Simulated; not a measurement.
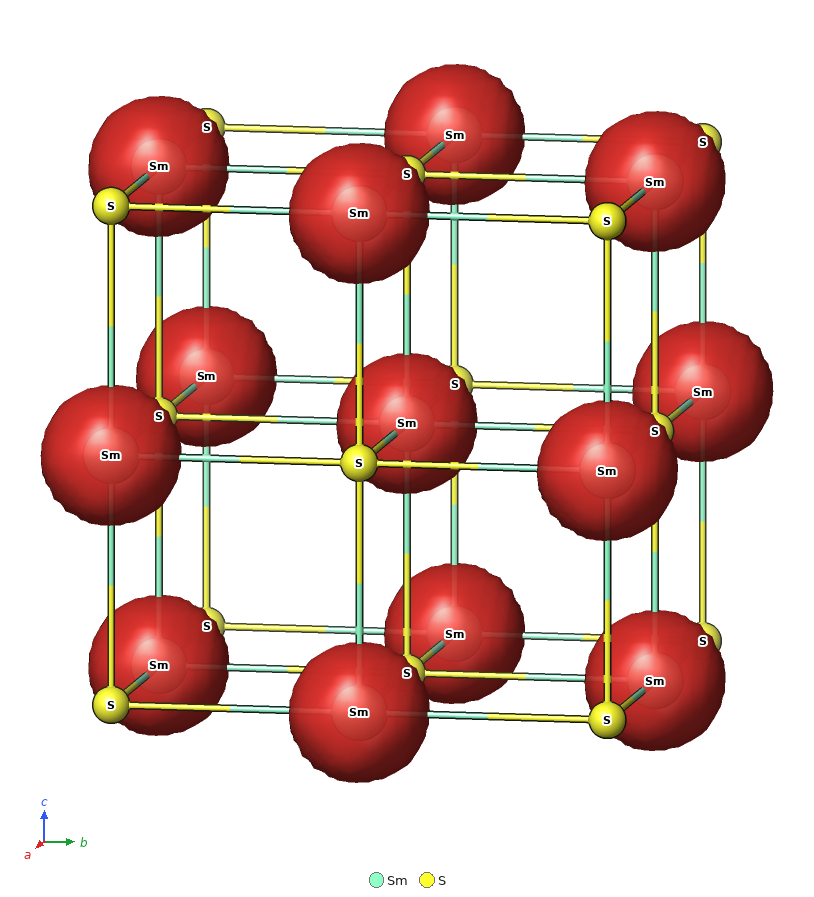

The picture shows: SmS. Isosurfaces of the spin density (up minus down) at +0.4 (red) and −0.4 e/Å³ (blue), seen slightly off an axis. Sticks mark near contacts.

Space group Fm-3m; the SCF solution may not be the lowest one; no Hubbard U on the f states and no spin–orbit coupling; spin-polarised.

All numbers below come from Kohn-Sham DFT of a periodic cell, PBE, built-in PAW.

Core electrons are frozen (PAW), and the valence fields are smoothed inside the atomic spheres.

```yaml
crystal:
  lattice:
    - [5.81667, 0.00000, 0.00000]
    - [0.00000, 5.81667, 0.00000]
    - [0.00000, 0.00000, 5.81667]
  atoms:
    - { symbol: Sm, position: [0.50000, 0.00000, 0.00000] }
    - { symbol: Sm, position: [0.00000, 0.50000, 0.00000] }
    - { symbol: Sm, position: [0.00000, 0.00000, 0.50000] }
    - { symbol: Sm, position: [0.50000, 0.50000, 0.50000] }
    - { symbol: S, position: [0.00000, 0.00000, 0.00000] }
    - { symbol: S, position: [0.50000, 0.50000, 0.00000] }
    - { symbol: S, position: [0.50000, 0.00000, 0.50000] }
    - { symbol: S, position: [0.00000, 0.50000, 0.50000] }
```

**Where is the spin, and how is it ordered?**

The spin density sits on Sm: +5.6 μB (×4) in one cell of 8 atoms, with smaller moments on other sites: S (up to −0.06 μB): parallel moments, as they must be, since the calculation's own cell holds one magnetic site. The cell of the calculation (2 atoms) carries 5.9 μB of net spin moment. Only one sign reaches the isovalue.

The PBE cell relaxation behind this (2 atoms in its input) took 10 s on 2 threads of Arm Neoverse V2, with a peak memory of 0.37 GiB. Launch command: `dft run input.yaml --threads 2 --pin off --max-ram 5632MiB --backend cpu --events-out ev --progress --plain --runs-dir out`. The host was shared, and the program was a development build.
